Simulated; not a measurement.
Run report: MnO, single-point calculation (part 1 of 2)

System: MnO (Fm-3m, 4 atoms in the cell).
Method: DFT, HSE06, PAW, plane waves, scalar-relativistic, spin-polarised (unnamed code).

The structure derives from an entry of the Crystallography Open Database. It belongs to a series of runs on one base structure; here: opposed moments +-, plain SCF. Figures and captions count atoms from 1; the log counts them from 0 in places.

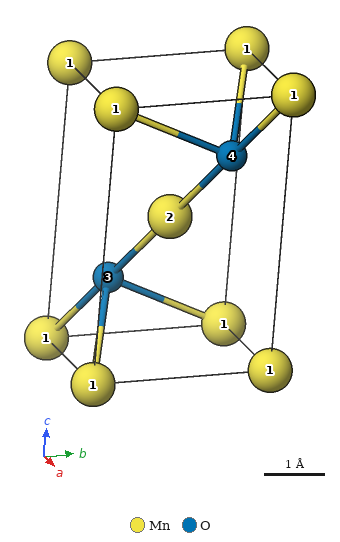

Fig. 1: The input geometry (ball-and-stick view of the reduced cell, seen slightly off an axis; atoms are numbered from 1 in the order of the input). An atom can appear more than once, as a periodic image. Near neighbours in the periodic cell (some may lie outside the picture): Mn has 6 O at 2.22 Å; O has 6 Mn at 2.22 Å.

**Key numbers**

```json
{"quantity": "outcome", "value": "converged"}
{"quantity": "space group (tolerance 0.01 Å)", "value": "Fm-3m (225)"}
{"quantity": "electrons treated", "value": "42"}
{"quantity": "free energy", "value": "−8933.0022 eV"}
{"quantity": "Fermi energy", "value": "12.483 eV"}
{"quantity": "gap on the k-point mesh", "value": "3.04 eV"}
{"quantity": "net moment of the cell", "value": "0.00 μB"}
{"quantity": "integrated absolute moment", "value": "9.44 μB"}
{"quantity": "pressure", "value": "−1.63 GPa"}
{"quantity": "largest force (length of the vector)", "value": "under 0.001 eV/Å"}
{"quantity": "hardware", "value": "4 threads of Arm Neoverse V2, 24 GiB of memory available, shared host"}
{"quantity": "wall time", "value": "27 s (CPU time 89 s)"}
{"quantity": "peak memory", "value": "1 GiB"}
```

Warnings of the run: no lower state was ruled out; the exchange loop's threshold is looser than advised for the stress; the SCF threshold is looser than advised for the printed stress; the k-point mesh lowers the symmetry that the run can use.

**Input file**
```yaml
crystal:
  lattice:
    - [0.0, 4.4446, 4.4446]
    - [2.2223, 0.0, 2.2223]
    - [2.2223, 2.2223, 0.0]
  atoms:
    - { symbol: Mn, position: [0.0, 0.0, 0.0], spin: 4.5 }
    - { symbol: Mn, position: [0.5, 0.0, 0.0], spin: -4.5 }
    - { symbol: O, position: [0.25, 0.5, 0.5] }
    - { symbol: O, position: [0.75, 0.5, 0.5] }
magnetization:
  spin_polarized: true
hamiltonian:
  xc: hse06
  pseudopotentials: { kind: paw }
basis:
  ecutwfc: 420
kpoints:
  mp_grid: { grid: [3, 5, 5] }
scf:
  occupations: { method: gaussian, width: 0.05 }
  lower_state_search: "off"
output:
  forces: true
  stress: true
  write_density: true
  write_potential: true
  elf: true
  volumetric_format: npy
```

Launch command:
```bash
dft run input.yaml --threads 4 --pin off --max-ram 10240MiB --backend cpu --events-out ev --progress --plain --runs-dir out
```

**What the program printed**
```
Warning: crystal.symmetry: narrowed to the stabiliser of the k-point mesh — unitary ops 12 → 4; excluded 8 operations that carry a point of the 3×5×5 mesh (shift [0, 0, 0]) off the mesh (the run samples exactly the mesh kpoints.mp_grid names, as under crystal.symmetry.detect: false, and its converged state has the mesh's symmetry, not the crystal's; ε∞, the Born charges and the force constants of a linear response (`dielectric:` by the response, `phonons.method: dfpt`) are averaged over those of the crystal's operations that the state keeps within a tolerance, where `mesh_tensors`, `unaveraged_element` or `gamma_mean_max_change_ev_ang2` stands beside them; a row that `dielectric.field_direction` solves alone is averaged likewise, with nothing beside; a Γ-centred mesh of equal divisions is mapped onto itself by every operation and keeps the whole group, as does a half-shifted one under kpoints.further_shifts: images)
Warning: output.stress: scf.convergence.dr2_threshold = 1e-7 eV (the SCF's general default) is looser than the 4e-10 eV advised for a printed stress (1e-10 eV for each atom of the cell: 4). What an SCF threshold leaves in a stress goes as its square root, and in the free energy as the threshold itself, and one threshold admits the most on a small cell: of the crystals measured, under no hybrid functional and no lock of the moments, on runs that ended without the residual-converged pass, on stresses that held no estimate of that error, the worst erred by over 100 MPa in a component at 1e-7 eV an atom and by under 5 at 1e-10. Set scf.convergence.dr2_threshold to 4e-10 eV or tighter. The threshold is an SCF's pass mark: one that does not reach it within its budget of iterations ends unconverged, or closes short of it on a stop that the run arms, and scf.convergence.dr2_threshold's page says what that costs each kind of run
Warning: output.stress: scf.exx.energy_threshold = 1e-6 eV is looser than the 4e-8 eV advised for a stress under a hybrid functional (1e-8 eV for each atom of the cell: 4). Every SCF of the exchange loop can meet its threshold on dr2 while the loop round them stops early: no threshold on dr2 bounds what that leaves in the stress. Set scf.exx.energy_threshold to 4e-8 eV or tighter. The threshold is the loop's pass mark: a loop that does not reach it within its budget of cycles ends unconverged, and scf.exx.energy_threshold's page has the law
Engine: dft, aarch64-unknown-linux-gnu
Pseudopotentials: kind: paw
Pseudopotential: Mn, paw, valence charge 15, recommended cutoff 420 eV (normal), Mn.paw
Pseudopotential: O, paw, valence charge 6, recommended cutoff 420 eV (normal), O.paw
Functional definition: HSE06
  parameter a = 0.25
  parameter omega = 0.11/bohr
  exchange = pbe_x - a*pbe_x_sr(omega) + a*exact_x_sr(omega)
  correlation = pbe_c
Crystal: 4 atoms, lattice volume = 43.900 Å³
Basis set: ecut = 420 eV, 845 PW (Γ), exchange–correlation on 90×48×48 points (8 copies of the dense FFT grid, shifted against one another)
Bands: 31, of which v1, the nominal top of the filled ones, is band 21 counted from 1 (20 counted from 0)
Symmetry: 4 space group operations
k-points: 24 of 75
Non-local potential: Mn, projectors of the file, l = 0: 3, l = 1: 2, l = 2: 3, l = 3: 1
Non-local potential: O, projectors of the file, l = 0: 2, l = 1: 2, l = 2: 1
PAW form: soft (Blöchl's): semilocal exchange-correlation on the pseudo side does not see the compensation charge
PAW frozen core: Mn, regenerated for the run's functional, and the local potential with it (the file was generated under x = pbe(κ = 0.804, μ = 0.2195149727645171), c = pbe(β = 0.06672455060314922))
PAW frozen core: O, regenerated for the run's functional, and the local potential with it (the file was generated under x = pbe(κ = 0.804, μ = 0.2195149727645171), c = pbe(β = 0.06672455060314922))
PAW one-centre angular grid: Mn, 590 points (default); XC on 64 Gauss nodes
PAW one-centre angular grid: O, 110 points (default); XC on 96 Gauss nodes
Initial density: superposition of atomic densities (chi_scale 0.1, normalization cell, long waves kept (reshape's long-wave potential 0.00 eV rms))
Starting moments: Σ|m| = 9 μB on 2 of 4 sites
Initial wavefunctions: pseudopotential atomic-orbital guess
Functional: x = pbe(κ = 0.804, μ = 0.2195149727645171), c = pbe(β = 0.06672455060314922), warm-up for x = pbe(κ = 0.804, μ = 0.2195149727645171) + 0.25 (exact − pbe) at short range (hse, ω = 0.20786987370883472 Å⁻¹), c = pbe(β = 0.06672455060314922); [...]
the translation (0.5, 0, 0) carries every atom to within crystal.symmetry.tolerance of an atom of its element with the starting moment reversed, but both spin channels are solved: under a hybrid functional one channel is solved only on norm-conserving pseudopotentials (hamiltonian.pseudopotentials.kind)
iter 1 solved again at ethr=7.64e-2 eV; its pass at ethr=1.00e-1 eV (dr2=3.21e1 eV) is discarded
SCF iter   1: F=—  HF=-8937.116684 eV  |F-HF|=—  |Δ(HF+E_count)|=         —  Δρ=1.42e-1 (↑1.42e-1 ↓1.42e-1)  dr2=3.19e1  dr2_m=1.80e-1  M=0.000 μB ∫|m|=7.631 μB  β_m=0.30  ethr=7.64e-2  ⟨swp⟩=2.0  Hψ=7207  notcnv=0
preconditioner: auto → Kerker (q_TF=auto, 2.708 Å⁻¹)  [metal: Δε(μ)=0.012 eV  Ē_g=10.622 eV  σ=0.050 eV  W_gap=0.13  n_scr=16 (ndim 8)  ℏωp=28.6 eV  f_vac=0.000  D(μ)=3.10/eV (n_scr^D=28)]
spin=Collinear: Kerker preconditioning applied to the charge; magnetization (m = ρ↑ − ρ↓) channel mixes plain (no charge-response kernel on spin).
iter 2 solved again at ethr=3.17e-3 eV; its pass at ethr=7.59e-2 eV (dr2=1.33e0 eV) is discarded
SCF iter   2: F=—  HF=-8932.812222 eV  |F-HF|=—  |Δ(HF+E_count)|=    4.30e0  Δρ=3.72e-2 (↑3.72e-2 ↓3.72e-2)  dr2=1.07e0  dr2_m=2.98e-1  M=0.000 μB ∫|m|=8.970 μB  β_m=0.30  ethr=3.17e-3  ⟨swp⟩=3.6  Hψ=6579  notcnv=0  defer=3
Mixer restart at iter 2: flushing history
eigensolver tolerance schedule: the retry pair's looser diagonalisation over-reported the residual by 0.25 of it (diagonalisation noise at 0.26 of the residual, at the tolerance the schedule requests for it); recorded, not acted on — ethr = c·dr2/N_el stays at c = 1.0e-1
preconditioner: auto → none  [insulator: Δε(μ)=1.291 eV  Ē_g=11.150 eV  σ=0.050 eV  W_gap=1.00  n_scr=16 (ndim 8)  ℏωp=28.6 eV  f_vac=0.000  D(μ)=0.00/eV (n_scr^D=0)]
spin-set hold released at iteration 2 (the charge has settled, or the pull on large starting moments outlasts its swing): the magnetisation degrees of freedom join the quasi-Newton model from the next iteration; the mixer history was flushed
SCF iter   3: F=—  HF=-8932.600382 eV  |F-HF|=—  |Δ(HF+E_count)|=   2.12e-1  Δρ=2.17e-2 (↑2.17e-2 ↓2.17e-2)  dr2=2.44e-1  dr2_m=1.17e-1  M=0.000 μB ∫|m|=9.007 μB  β_m=0.47  ethr=2.54e-3  ⟨swp⟩=3.0  Hψ=3064  notcnv=0  defer=2
SCF iter   4: F=—  HF=-8932.638096 eV  |F-HF|=—  |Δ(HF+E_count)|=   3.77e-2  Δρ=1.08e-2 (↑1.08e-2 ↓1.08e-2)  dr2=1.16e-1  dr2_m=1.39e-2  M=0.000 μB ∫|m|=8.998 μB  β_m=0.43  ethr=5.80e-4  ⟨swp⟩=4.2  Hψ=4215  notcnv=0  defer=2
SCF iter   5: F=—  HF=-8932.632597 eV  |F-HF|=—  |Δ(HF+E_count)|=   5.50e-3  Δρ=4.83e-3 (↑4.80e-3 ↓4.83e-3)  dr2=1.71e-2  dr2_m=4.35e-3  M=0.000 μB ∫|m|=9.052 μB  β_m=0.45  ethr=2.76e-4  ⟨swp⟩=4.0  Hψ=3775  notcnv=0
SCF iter   6: F=—  HF=-8932.639365 eV  |F-HF|=—  |Δ(HF+E_count)|=   6.77e-3  Δρ=1.93e-3 (↑1.93e-3 ↓1.90e-3)  dr2=1.14e-3  dr2_m=9.91e-4  M=0.000 μB ∫|m|=9.051 μB  β_m=0.68  ethr=4.08e-5  ⟨swp⟩=3.1  Hψ=3162  notcnv=0  defer=3
SCF iter   7: F=—  HF=-8932.641804 eV  |F-HF|=—  |Δ(HF+E_count)|=   2.44e-3  Δρ=3.73e-4 (↑2.25e-4 ↓3.73e-4)  dr2=1.01e-4  dr2_m=1.56e-5  M=0.000 μB ∫|m|=9.057 μB  β_m=0.62  ethr=2.71e-6  ⟨swp⟩=3.3  Hψ=3451  notcnv=0  defer=2
SCF iter   8: F=—  HF=-8932.641832 eV  |F-HF|=—  |Δ(HF+E_count)|=   2.87e-5  Δρ=2.34e-4 (↑2.34e-4 ↓1.98e-4)  dr2=9.94e-5  dr2_m=2.01e-6  M=0.000 μB ∫|m|=9.058 μB  β_m=0.48  ethr=2.41e-7  ⟨swp⟩=3.4  Hψ=2986  notcnv=0  defer=1
SCF iter   9: F=-8932.641812 eV  HF=-8932.641815 eV  |F-HF|=3.58e-6  |Δ(HF+E_count)|=   1.72e-5  Δρ=6.77e-5 (↑6.77e-5 ↓3.79e-5)  dr2=4.64e-6  dr2_m=2.88e-7  M=0.000 μB ∫|m|=9.058 μB  ethr=2.37e-7  ⟨swp⟩=2.0  Hψ=2515  notcnv=0  defer=1
SCF 1 stopped early in 9 iterations: F = -8932.641812 eV  dr2 = 4.64e-6
  greatest PAW one-centre occupation: 1.004 electrons in one spin orbital (limit 2), on the Mn atom at site 1 (counted from 0), in its partial waves of l = 1
Initial density: handed on by an earlier stage of this run
Starting moments: Σ|m| = 9 μB on 2 of 4 sites; this step starts from the density that it was given
Initial wavefunctions: those handed on with the density
Functional: x = pbe(κ = 0.804, μ = 0.2195149727645171) + 0.25 (exact − pbe) at short range (hse, ω = 0.20786987370883472 Å⁻¹), c = pbe(β = 0.06672455060314922); HSE06 as pw.x's `hse` composes it (authors' and Libxc's form: `xc: wpbeh`)
Exchange kernel: α = 0.2500, screened, ω = 0.2079 Å⁻¹, Wigner–Seitz truncation, v(0) = 1030.8674 eV·Å³, q-mesh 3×5×5, nearest image of the exchange supercell L = 15.71 Å, pair-density grid 25×15×15, without the augmentation charges, whose exchange is taken in its separable form by FFT convolution over the k-point  [...]
Frozen-core exchange: fock
SCF iter   1: F=—  HF=-8932.940533 eV  |F-HF|=—  |Δ(HF+E_count)|=         —  Δρ=1.83e-2 (↑1.83e-2 ↓1.83e-2)  dr2=1.10e-1  dr2_m=1.15e-1  M=0.000 μB ∫|m|=9.404 μB  β_m=0.30  ethr=1.10e-7  ⟨swp⟩=8.0  Hψ=8068  notcnv=0
preconditioner: auto → none  [insulator: Δε(μ)=2.892 eV  Ē_g=14.423 eV  σ=0.050 eV  W_gap=1.00  n_scr=16 (ndim 8)  ℏωp=28.6 eV  f_vac=0.000  D(μ)=0.00/eV (n_scr^D=0)]
SCF iter   2: F=—  HF=-8932.998128 eV  |F-HF|=—  |Δ(HF+E_count)|=   5.76e-2  Δρ=1.54e-2 (↑1.54e-2 ↓1.54e-2)  dr2=3.11e-2  dr2_m=8.56e-2  M=0.000 μB ∫|m|=9.438 μB  β_m=0.57  ethr=1.10e-7  ⟨swp⟩=5.0  Hψ=6073  notcnv=0
SCF iter   3: F=—  HF=-8933.006551 eV  |F-HF|=—  |Δ(HF+E_count)|=   8.42e-3  Δρ=2.79e-3 (↑2.79e-3 ↓2.78e-3)  dr2=4.47e-3  dr2_m=1.18e-3  M=0.000 μB ∫|m|=9.444 μB  β_m=0.59  ethr=1.10e-7  ⟨swp⟩=5.0  Hψ=6063  notcnv=0
SCF iter   4: F=—  HF=-8933.004093 eV  |F-HF|=—  |Δ(HF+E_count)|=   2.46e-3  Δρ=8.55e-4 (↑8.36e-4 ↓8.55e-4)  dr2=2.39e-4  dr2_m=2.26e-4  M=0.000 μB ∫|m|=9.443 μB  β_m=0.60  ethr=1.10e-7  ⟨swp⟩=4.0  Hψ=5275  notcnv=0
SCF iter   5: F=-8933.004046 eV  HF=-8933.004066 eV  |F-HF|=1.98e-5  |Δ(HF+E_count)|=   2.62e-5  Δρ=1.73e-4 (↑1.73e-4 ↓1.71e-4)  dr2=2.44e-5  dr2_m=3.87e-7  M=0.000 μB ∫|m|=9.443 μB  ethr=1.10e-7  ⟨swp⟩=4.0  Hψ=3685  notcnv=0
SCF 2 stopped early in 5 iterations: F = -8933.004046 eV  dr2 = 2.44e-5
  Residual-converged pass: ⟨swp⟩=4.0  Hψ=3611  notcnv=0  max |occ|·‖R‖ = 6.6e-6 eV (tolerance 6.7e-6 eV)  dr2=2.44e-5  dr2_m=3.85e-7  dr2_onsite=4.86e-6  max |Δocc| = 0.0e0
  greatest PAW one-centre occupation: 1.006 electrons in one spin orbital (limit 2), on the Mn atom at site 1 (counted from 0), in its partial waves of l = 1
hybrid outer 1: dexx = +8.671e-2 eV, tail = 3.09e-4 eV
Exchange kernel: α = 0.2500, screened, ω = 0.2079 Å⁻¹, Wigner–Seitz truncation, v(0) = 1030.8674 eV·Å³, q-mesh 3×5×5, nearest image of the exchange supercell L = 15.71 Å, pair-density grid 25×15×15, without the augmentation charges, whose exchange is taken in its separable form by FFT convolution over the k-point  [...]
Frozen-core exchange: fock
```
